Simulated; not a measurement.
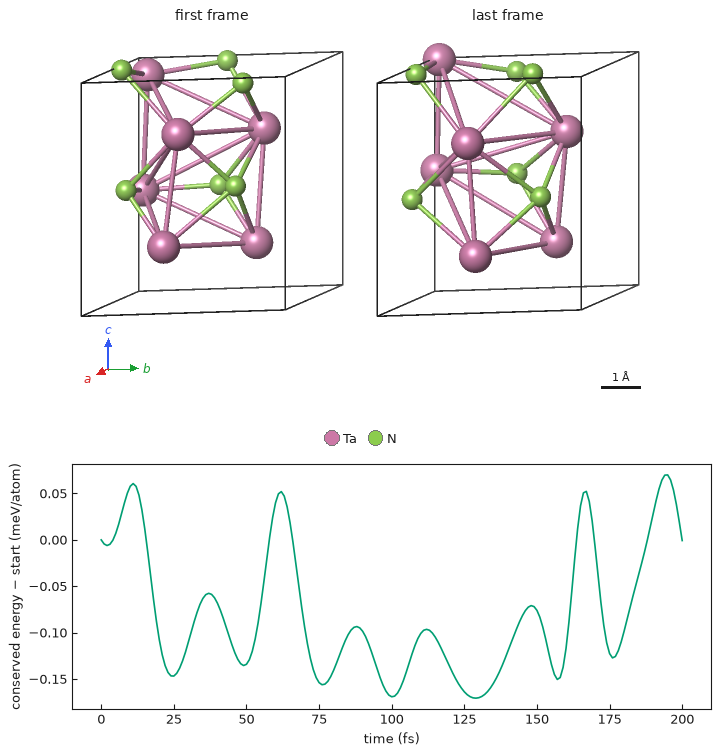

A Born-Oppenheimer molecular dynamics run of a 12-atom cell of TaN, 200 fs long. It starts from the last geometry of an earlier run, with fresh velocities. Style: ball-and-stick. Shown: the simulation cell, slightly off an axis. Bonds to atoms that aren't drawn are left out.

All numbers below come from an electronic-structure code, DFT PBE, scalar-relativistic, plane waves, PAW. Run with plane-wave cutoff 420 eV; k-point mesh 2 × 2 × 2; Fermi-Dirac smearing 0.17 eV; low-accuracy preset; volume 1.15 times that of the reference cell; Nosé-Hoover thermostat (NVT); set temperature 1400 K; time step 1 fs; thermostat time 10.0 fs.

Q: Is this trajectory numerically sound?

A: The conserved quantity stays between −0.17 and 0.07 meV per atom of its start. A straight-line fit has a slope that amounts to −0.00057 meV per atom over 200 fs (under 0.1 % of the mean kinetic energy), its mean offset in the second half is under 0.1 %, and the ripple about the line is 0.2 % of the kinetic energy's fluctuation. With a drift under 2 % and a ripple under 7 %, the integration is accurate. The thermostat's time constant is so short that it disturbs the motion. The mean temperature in the second half is 1384 K (standard deviation 200 K). The potential energy still changes at the end, so equilibrium isn't shown. The potential energy in the second half lies on average 119 meV per atom below the first frame.

Limits of the set-up: the k-point mesh may be coarse for a cell with partly filled bands; the program's low-accuracy preset was used.

PAW datasets: the set soft_1.

Timing: a run of the PBE dynamics calculation behind this (12 atoms in its input) took 9.9 min of wall time on one thread of Arm Neoverse V1, with a peak memory of 0.47 GiB. The command was `dft run input.yaml --threads 1 --pin off --max-ram 3072MiB --backend cpu --events-out ev --progress --plain --runs-dir out`. The host was shared, and the program was a development build.
